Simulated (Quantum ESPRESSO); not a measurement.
Projected density-of-states run of BaTiO3 (part 2 of 2)

BaTiO3 (P4mm, 5 atoms in the cell); Kohn-Sham DFT of a periodic cell, EV93, PseudoDojo 0.4 SR PBEsol stringent, no spin polarisation (Quantum ESPRESSO 7.5); cutoff 1251.72 eV, 7×7×7 k-mesh, methfessel-paxton of 0.136 eV. The structure derives from an entry of the Crystallography Open Database.

Geometry of the input (Å; fractional positions):
```
3.9998  0.0000  0.0000
0.0000  3.9998  0.0000
0.0000  0.0000  4.0180
Ba 0.0000  0.0000  0.0000
Ti 0.5000  0.5000  0.4900
O  0.0000  0.5000  0.5170
O  0.5000  0.0000  0.5170
O  0.5000  0.5000  0.0190
```

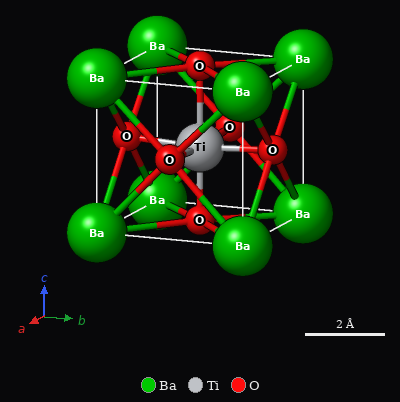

**Figure 1.** The structure as given in the input (ball-and-stick view of the cell of the calculation, seen slightly off an axis).

### Output, continued
```
   -46.0923 -22.3331 -22.2864 -22.2861 -14.6278  -5.8119  -5.2120  -5.1553
     0.4058   0.4494   0.7357   7.5908   8.1412   8.3886   8.7863   8.8701
     9.4777   9.9937  10.1610  10.1713  13.4571  13.9385  13.9610  15.4730
    16.4354  18.2892  18.6118  19.8532

          k = 0.1429 0.1429 0.4266 (  6468 PWs)   bands (ev):

   -46.0920 -22.3475 -22.2857 -22.2856 -14.6025  -5.8454  -5.1373  -5.1206
     0.4005   0.5659   0.6980   7.0871   8.0549   8.3201   8.4143   8.7278
     9.5636   9.9123   9.9899  10.0230  13.4897  14.3064  14.3316  15.4644
    17.0161  18.8339  19.3307  20.1140

          k = 0.1429 0.2857 0.0000 (  6486 PWs)   bands (ev):

   -46.0924 -22.3067 -22.3056 -22.2865 -14.6383  -5.9116  -5.2086  -5.1114
     0.4462   0.5170   0.6642   7.6725   8.3040   8.5563   8.8242   9.1625
     9.4526   9.7864  10.1781  10.2951  13.2945  13.8219  13.9018  15.0836
    16.2840  18.1154  18.4414  19.8440

          k = 0.1429 0.2857 0.1422 (  6480 PWs)   bands (ev):

   -46.0922 -22.3141 -22.3059 -22.2862 -14.6264  -5.8438  -5.2085  -5.1225
     0.4114   0.4432   0.7323   7.6277   8.1705   8.3867   8.8092   8.8729
     9.3509   9.9820  10.1178  10.2227  13.5151  13.9047  13.9409  15.5095
    16.3881  18.3184  18.5984  19.8534

          k = 0.1429 0.2857 0.2844 (  6474 PWs)   bands (ev):

   -46.0919 -22.3321 -22.3050 -22.2855 -14.5995  -5.7101  -5.2156  -5.1152
     0.3663   0.3869   0.7387   7.4749   7.7333   8.1255   8.4851   8.7725
     9.1283   9.9574  10.1490  10.3650  13.9256  14.0105  14.2117  15.9138
    16.9452  18.7178  19.2235  19.8058

          k = 0.1429 0.2857 0.4266 (  6452 PWs)   bands (ev):

   -46.0916 -22.3465 -22.3043 -22.2849 -14.5777  -5.6453  -5.1778  -5.1037
     0.3188   0.4501   0.6432   7.0696   7.6074   7.9016   8.3566   8.6290
     9.1740   9.9397  10.0750  10.4563  13.9785  14.3502  14.4873  15.9780
    17.5058  19.1857  19.6435  19.8468

          k = 0.1429 0.4286 0.0000 (  6456 PWs)   bands (ev):

   -46.0921 -22.3215 -22.3054 -22.2859 -14.6102  -5.9780  -5.1991  -4.9925
     0.4982   0.5663   0.7071   7.1605   8.2493   8.4364   8.4540   9.0023
     9.3701   9.6618  10.0261  10.1265  13.3235  14.2574  14.2950  15.0777
    16.7939  18.6863  19.3280  19.8056

          k = 0.1429 0.4286 0.1422 (  6468 PWs)   bands (ev):

   -46.0919 -22.3211 -22.3134 -22.2856 -14.5999  -5.8913  -5.1864  -5.0173
     0.4073   0.5615   0.6885   7.1455   8.1253   8.3240   8.3733   8.7265
     9.3963   9.9128   9.9650  10.0452  13.5473  14.2971  14.3277  15.4956
    16.9265  18.8664  19.3403  20.1284

          k = 0.1429 0.4286 0.2844 (  6455 PWs)   bands (ev):

   -46.0916 -22.3313 -22.3200 -22.2849 -14.5765  -5.6796  -5.1755  -5.0678
     0.3310   0.4340   0.6443   7.1150   7.6538   7.8325   8.3381   8.6653
     9.1054   9.9243  10.0846  10.4556  14.0125  14.3329  14.4979  15.9929
    17.4511  19.1919  19.6639  19.8146

          k = 0.1429 0.4286 0.4266 (  6452 PWs)   bands (ev):

   -46.0913 -22.3456 -22.3192 -22.2844 -14.5575  -5.4748  -5.2023  -5.1030
     0.3212   0.3417   0.5563   6.9946   7.2394   7.5659   8.3765   8.5662
     8.9386  10.0732  10.1653  10.6962  14.3512  14.3760  14.6889  16.1267
    18.0040  19.1233  19.6199  20.2500

          k = 0.2857 0.2857 0.0000 (  6472 PWs)   bands (ev):

   -46.0920 -22.3063 -22.3051 -22.3047 -14.6089  -5.8219  -5.1672  -5.1340
     0.4153   0.5684   0.6488   7.5141   7.8037   8.2017   8.5393   8.9089
     9.3107   9.8896   9.9252  10.4852  13.7616  13.8953  14.1812  15.3612
    16.9474  18.5533  19.3062  19.9560

          k = 0.2857 0.2857 0.1422 (  6465 PWs)   bands (ev):

   -46.0919 -22.3134 -22.3052 -22.3048 -14.5982  -5.7434  -5.1473  -5.1454
     0.3592   0.3875   0.7370   7.4804   7.8002   8.1208   8.5030   8.7842
     9.0227   9.9558  10.0652  10.4480  13.9191  14.0028  14.2104  15.9068
    16.9416  18.7396  19.2149  19.8029

          k = 0.2857 0.2857 0.2844 (  6465 PWs)   bands (ev):

   -46.0915 -22.3312 -22.3044 -22.3040 -14.5739  -5.5684  -5.1655  -5.1014
     0.2330   0.2444   0.6706   7.4198   7.7361   7.7932   8.3567   8.6212
     8.6252  10.2228  10.2477  10.4366  14.2377  14.2786  14.3034  16.9233
    16.9235  19.1610  19.1695  19.5615

          k = 0.2857 0.2857 0.4266 (  6447 PWs)   bands (ev):

   -46.0912 -22.3455 -22.3036 -22.3034 -14.5543  -5.4443  -5.1606  -5.0635
     0.1316   0.2534   0.4948   7.0716   7.6417   7.7888   8.0562   8.5443
     8.7262  10.2423  10.3818  10.5002  14.3155  14.5438  14.5612  16.9013
    17.6002  19.3137  19.3480  19.5129

          k = 0.2857 0.4286 0.0000 (  6463 PWs)   bands (ev):

   -46.0917 -22.3204 -22.3052 -22.3041 -14.5850  -5.7911  -5.1623  -5.0745
     0.4420   0.5671   0.6286   7.1148   7.6823   7.7921   8.4639   8.7536
     9.4292   9.6927   9.8815  10.5554  13.8361  14.2664  14.4670  15.4099
    17.4644  19.0541  19.7618  20.2116

          k = 0.2857 0.4286 0.1422 (  6455 PWs)   bands (ev):

   -46.0916 -22.3200 -22.3127 -22.3042 -14.5753  -5.7036  -5.1419  -5.0724
     0.3210   0.4339   0.6429   7.1124   7.6926   7.8598   8.3714   8.6373
     9.0699   9.8903   9.9990  10.5407  13.9884  14.3496  14.4943  15.9549
    17.4737  19.2101  19.6880  19.7964

          k = 0.2857 0.4286 0.2844 (  6449 PWs)   bands (ev):

   -46.0912 -22.3305 -22.3191 -22.3035 -14.5532  -5.4911  -5.1105  -5.0627
     0.1391   0.2388   0.4961   7.1093   7.6676   7.7825   8.0386   8.5480
     8.6801  10.1666  10.3910  10.5487  14.3238  14.5422  14.5735  16.8964
    17.5721  19.2700  19.3780  19.5193

          k = 0.2857 0.4286 0.4266 (  6461 PWs)   bands (ev):

   -46.0909 -22.3447 -22.3183 -22.3029 -14.5353  -5.2792  -5.1297  -5.0453
     0.0757   0.1110   0.2829   7.0031   7.2529   7.7975   8.0422   8.5393
     8.5841  10.4093  10.4913  10.7147  14.5943  14.6113  14.7630  17.1972
    17.9627  18.8459  19.2487  19.3238

          k = 0.4286 0.4286 0.0000 (  6444 PWs)   bands (ev):

   -46.0914 -22.3196 -22.3195 -22.3042 -14.5645  -5.6324  -5.1492  -5.1269
     0.4154   0.4560   0.6736   6.9950   7.2675   7.3900   8.4912   8.5417
     9.3322   9.8478   9.9369  10.7782  14.2553  14.2822  14.6677  15.4842
    18.0179  19.2404  19.4946  20.8350

          k = 0.4286 0.4286 0.1422 (  6446 PWs)   bands (ev):

   -46.0913 -22.3192 -22.3191 -22.3121 -14.5553  -5.5446  -5.1212  -5.1048
     0.3170   0.3261   0.5568   7.0034   7.2695   7.6032   8.4547   8.5459
     8.8614   9.9973  10.0751  10.7840  14.3625  14.3809  14.6978  16.0538
    18.0153  19.1364  19.6562  20.2323

          k = 0.4286 0.4286 0.2844 (  6458 PWs)   bands (ev):

   -46.0909 -22.3298 -22.3183 -22.3183 -14.5343  -5.3360  -5.0579  -5.0560
     0.0787   0.1004   0.2828   7.0140   7.2743   7.7886   8.0732   8.5347
     8.5518  10.3673  10.4136  10.8004  14.6088  14.6144  14.7681  17.1312
    18.0042  18.8919  19.2481  19.2578

          k = 0.4286 0.4286 0.4266 (  6463 PWs)   bands (ev):

   -46.0906 -22.3440 -22.3177 -22.3176 -14.5174  -5.1434  -5.0362  -5.0012
    -0.0696  -0.0604   0.0308   6.9360   7.2523   7.2784   8.3797   8.5126
     8.5403  10.6882  10.7157  10.8094  14.8143  14.8215  14.8341  17.8382
    17.9759  18.5985  18.6152  18.7595

     the Fermi energy is    11.8566 ev

!    total energy              =    -277.28130452 Ry
     estimated scf accuracy    <          1.7E-10 Ry
     smearing contrib. (-TS)   =       0.00000000 Ry
     internal energy E=F+TS    =    -277.28130452 Ry

     The total energy is F=E-TS. E is the sum of the following terms:
     one-electron contribution =     -73.20801269 Ry
     hartree contribution      =      61.98285027 Ry
     xc contribution           =     -59.05618165 Ry
     ewald contribution        =    -206.99996045 Ry

     convergence has been achieved in  13 iterations

     Forces acting on atoms (cartesian axes, Ry/au):

     atom    1 type  1   force =     0.00000000    0.00000000    0.00487155
     atom    2 type  2   force =     0.00000000    0.00000000   -0.00772133
     atom    3 type  3   force =     0.00000000    0.00000000   -0.00439273
     atom    4 type  3   force =     0.00000000    0.00000000   -0.00439273
     atom    5 type  3   force =     0.00000000    0.00000000    0.01163524

     Total force =     0.016041     Total SCF correction =     0.000003

     Computing stress (Cartesian axis) and pressure

          total   stress  (Ry/bohr**3)                   (kbar)     P=      305.98
   0.00206390   0.00000000   0.00000000          303.61        0.00        0.00
   0.00000000   0.00206390   0.00000000            0.00      303.61        0.00
   0.00000000   0.00000000   0.00211218            0.00        0.00      310.71

=------------------------------------------------------------------------------=
   JOB DONE.
=------------------------------------------------------------------------------=
```

### File nscf.out
```
This program is part of the open-source Quantum ESPRESSO suite
     for quantum simulation of materials; please cite
         "P. Giannozzi et al., J. Phys.:Condens. Matter 21 395502 (2009);
         "P. Giannozzi et al., J. Phys.:Condens. Matter 29 465901 (2017);
         "P. Giannozzi et al., J. Chem. Phys. 152 154105 (2020);
          URL
     in publications or presentations arising from this work. More details at

     IMPORTANT: XC functional enforced from input :
     Exchange-correlation= EV93
                           (   1   4  25   0   0   0   0)
     Any further DFT definition will be discarded
     Please, verify this is what you really want

     Atomic positions and unit cell read from directory:
     ./tmp/pwscf.save/

     [opt_tetra]  Optimized tetrahedron method is used.

     G-vector sticks info
     --------------------
     sticks:   dense  smooth     PW     G-vecs:    dense   smooth      PW
     Sum        1669    1669    481                51763    51763    7873

     Using Slab Decomposition

     bravais-lattice index     =            6
     lattice parameter (alat)  =       7.5585  a.u.
     unit-cell volume          =     433.7935 (a.u.)^3
     number of atoms/cell      =            5
     number of atomic types    =            3
     number of electrons       =        40.00
     number of Kohn-Sham states=           28
     kinetic-energy cutoff     =      92.0000  Ry
     charge density cutoff     =     368.0000  Ry
     Exchange-correlation= EV93
                           (   1   4  25   0   0   0   0)

     celldm(1)=   7.558527  celldm(2)=   0.000000  celldm(3)=   1.004550
     celldm(4)=   0.000000  celldm(5)=   0.000000  celldm(6)=   0.000000

     crystal axes: (cart. coord. in units of alat)
               a(1) = (   1.000000   0.000000   0.000000 )
               a(2) = (   0.000000   1.000000   0.000000 )
               a(3) = (   0.000000   0.000000   1.004550 )

     reciprocal axes: (cart. coord. in units 2 pi/alat)
               b(1) = (  1.000000  0.000000  0.000000 )
               b(2) = (  0.000000  1.000000  0.000000 )
               b(3) = (  0.000000  0.000000  0.995470 )

     PseudoPot. # 1 for Ba read from file:
     Ba.upf
     Pseudo is Norm-conserving + core correction, Zval = 10.0
     Generated using ONCVPSP code by D. R. Hamann
     Using radial grid of 1936 points,  6 beta functions with:
                l(1) =   0
                l(2) =   0
                l(3) =   1
                l(4) =   1
                l(5) =   2
                l(6) =   2

     PseudoPot. # 2 for Ti read from file:
     Ti.upf
     Pseudo is Norm-conserving + core correction, Zval = 12.0
     Generated using ONCVPSP code by D. R. Hamann
     Using radial grid of 1586 points,  6 beta functions with:
                l(1) =   0
                l(2) =   0
                l(3) =   1
                l(4) =   1
                l(5) =   2
                l(6) =   2

     PseudoPot. # 3 for O  read from file:
     O.upf
     Pseudo is Norm-conserving + core correction, Zval =  6.0
     Generated using ONCVPSP code by D. R. Hamann
     Using radial grid of  936 points,  5 beta functions with:
                l(1) =   0
                l(2) =   0
                l(3) =   1
                l(4) =   1
                l(5) =   2

     atomic species   valence    mass     pseudopotential
     Ba               10.00   137.32700     Ba( 1.00)
     Ti               12.00    47.86700     Ti( 1.00)
     O                 6.00    15.99900     O ( 1.00)

      8 Sym. Ops. (no inversion) found

   Cartesian axes

     site n.     atom                  positions (alat units)
         1        Ba     tau(   1) = (   0.0000000   0.0000000   0.0000000  )
         2        Ti     tau(   2) = (   0.5000000   0.5000000   0.4922296  )
         3        O      tau(   3) = (   0.0000000   0.5000000   0.5193525  )
         4        O      tau(   4) = (   0.5000000   0.0000000   0.5193525  )
         5        O      tau(   5) = (   0.5000000   0.5000000   0.0190865  )

     number of k points=   126 (tetrahedron method)

     Number of k-points >= 100: set verbosity='high' to print them.

     Dense  grid:    51763 G-vectors     FFT dimensions: (  48,  48,  48)

     The potential is recalculated from file :
     ./tmp/pwscf.save/charge-density

     Starting wfcs are   27 randomized atomic wfcs +    1 random wfcs

     Band Structure Calculation
     Davidson diagonalization with overlap

     ethr =  2.50E-11,  avg # of iterations = 33.4

     End of band structure calculation

     Number of k-points >= 100: set verbosity='high' to print the bands.

     the Fermi energy is    12.5127 ev
     (compare with:    11.8566 eV, computed in scf)

=------------------------------------------------------------------------------=
   JOB DONE.
=------------------------------------------------------------------------------=
```

### File projwfc.out
```
This program is part of the open-source Quantum ESPRESSO suite
     for quantum simulation of materials; please cite
         "P. Giannozzi et al., J. Phys.:Condens. Matter 21 395502 (2009);
         "P. Giannozzi et al., J. Phys.:Condens. Matter 29 465901 (2017);
         "P. Giannozzi et al., J. Chem. Phys. 152 154105 (2020);
          URL
     in publications or presentations arising from this work. More details at

     ./tmp/pwscf.save/

     IMPORTANT: XC functional enforced from input :
     Exchange-correlation= EV93
                           (   1   4  25   0   0   0   0)
     Any further DFT definition will be discarded
     Please, verify this is what you really want

     G-vector sticks info
     --------------------
     sticks:   dense  smooth     PW     G-vecs:    dense   smooth      PW
     Sum        1669    1669    481                51763    51763    7873

     Using Slab Decomposition

     Optimized tetrahedron method (read from file)
     [opt_tetra]  Optimized tetrahedron method is used.

     Calling projwave ....

  Problem Sizes
  natomwfc =           27
  nbnd     =           28
  nkstot   =          126
  npwx     =         6499
  nkb      =           75

     Atomic states used for projection
     (read from pseudopotential files):

     state #   1: atom   1 (Ba ), wfc  1 (l=0 m= 1)
     state #   2: atom   1 (Ba ), wfc  2 (l=1 m= 1)
     state #   3: atom   1 (Ba ), wfc  2 (l=1 m= 2)
     state #   4: atom   1 (Ba ), wfc  2 (l=1 m= 3)
     state #   5: atom   1 (Ba ), wfc  3 (l=0 m= 1)
     state #   6: atom   2 (Ti ), wfc  1 (l=0 m= 1)
     state #   7: atom   2 (Ti ), wfc  2 (l=1 m= 1)
     state #   8: atom   2 (Ti ), wfc  2 (l=1 m= 2)
     state #   9: atom   2 (Ti ), wfc  2 (l=1 m= 3)
     state #  10: atom   2 (Ti ), wfc  3 (l=2 m= 1)
     state #  11: atom   2 (Ti ), wfc  3 (l=2 m= 2)
     state #  12: atom   2 (Ti ), wfc  3 (l=2 m= 3)
     state #  13: atom   2 (Ti ), wfc  3 (l=2 m= 4)
     state #  14: atom   2 (Ti ), wfc  3 (l=2 m= 5)
     state #  15: atom   2 (Ti ), wfc  4 (l=0 m= 1)
     state #  16: atom   3 (O  ), wfc  1 (l=0 m= 1)
     state #  17: atom   3 (O  ), wfc  2 (l=1 m= 1)
     state #  18: atom   3 (O  ), wfc  2 (l=1 m= 2)
     state #  19: atom   3 (O  ), wfc  2 (l=1 m= 3)
     state #  20: atom   4 (O  ), wfc  1 (l=0 m= 1)
     state #  21: atom   4 (O  ), wfc  2 (l=1 m= 1)
     state #  22: atom   4 (O  ), wfc  2 (l=1 m= 2)
     state #  23: atom   4 (O  ), wfc  2 (l=1 m= 3)
     state #  24: atom   5 (O  ), wfc  1 (l=0 m= 1)
     state #  25: atom   5 (O  ), wfc  2 (l=1 m= 1)
     state #  26: atom   5 (O  ), wfc  2 (l=1 m= 2)
     state #  27: atom   5 (O  ), wfc  2 (l=1 m= 3)

[... projections at each k point ...]
Lowdin Charges:

     Atom #   1: total charge =   8.1900, s =  2.2290,
     Atom #   1: total charge =   8.1900, p =  5.9611, pz=  1.9870, px=  1.9870, py=  1.9870,
     Atom #   1: total charge =   8.1900, d =  0.0000, dz2=  0.0000, dxz=  0.0000, dyz=  0.0000, dx2-y2=  0.0000, dxy=  0.0000,
     Atom #   2: total charge =  10.6973, s =  2.3792,
     Atom #   2: total charge =  10.6973, p =  5.9876, pz=  1.9953, px=  1.9961, py=  1.9961,
     Atom #   2: total charge =  10.6973, d =  2.3305, dz2=  0.5901, dxz=  0.3891, dyz=  0.3891, dx2-y2=  0.5856, dxy=  0.3766,
     Atom #   3: total charge =   6.9610, s =  1.8033,
     Atom #   3: total charge =   6.9610, p =  5.1576, pz=  1.7668, px=  1.6281, py=  1.7627,
     Atom #   3: total charge =   6.9610, d =  0.0000, dz2=  0.0000, dxz=  0.0000, dyz=  0.0000, dx2-y2=  0.0000, dxy=  0.0000,
     Atom #   4: total charge =   6.9610, s =  1.8033,
     Atom #   4: total charge =   6.9610, p =  5.1576, pz=  1.7668, px=  1.7627, py=  1.6281,
     Atom #   4: total charge =   6.9610, d =  0.0000, dz2=  0.0000, dxz=  0.0000, dyz=  0.0000, dx2-y2=  0.0000, dxy=  0.0000,
     Atom #   5: total charge =   6.9379, s =  1.8039,
     Atom #   5: total charge =   6.9379, p =  5.1340, pz=  1.6300, px=  1.7520, py=  1.7520,
     Atom #   5: total charge =   6.9379, d =  0.0000, dz2=  0.0000, dxz=  0.0000, dyz=  0.0000, dx2-y2=  0.0000, dxy=  0.0000,
     Spilling Parameter:   0.0063

=------------------------------------------------------------------------------=
   JOB DONE.
=------------------------------------------------------------------------------=
```

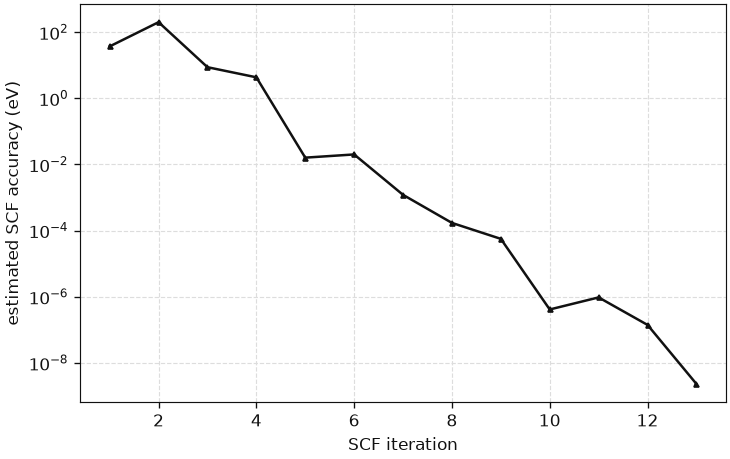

**Figure 2.** Convergence of the self-consistent field: estimated SCF accuracy against the iteration. The field takes 13 iterations in all.

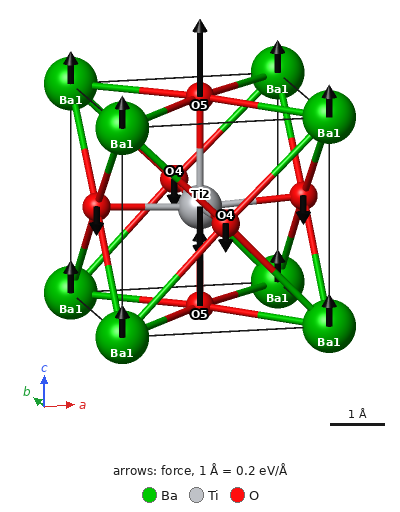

**Figure 3.** Forces on the atoms as black arrows (ball-and-stick view of the cell of the calculation, seen slightly off an axis; atoms are numbered from 1 in the order of the input). The largest act on O5 (0.30 eV/Å); Ti2 (0.20 eV/Å); Ba1 (0.13 eV/Å); O3, O4 (0.11 eV/Å). The geometry is not a stationary point of this energy.

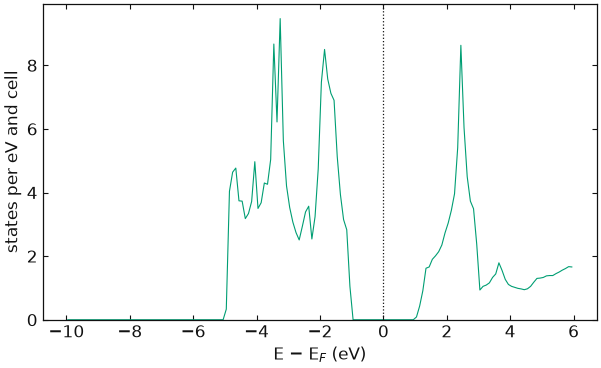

**Figure 4.** Density of states from the levels on the mesh of the run, whose fine structure reflects that mesh, with energies from the Fermi level of the run. At the top of the window the curve may fall because the computed bands end.

Cost: the Quantum ESPRESSO run behind this (5 atoms in its input) needed 6.1 min of wall time on one thread of Arm Neoverse V1. The host was shared with other jobs.
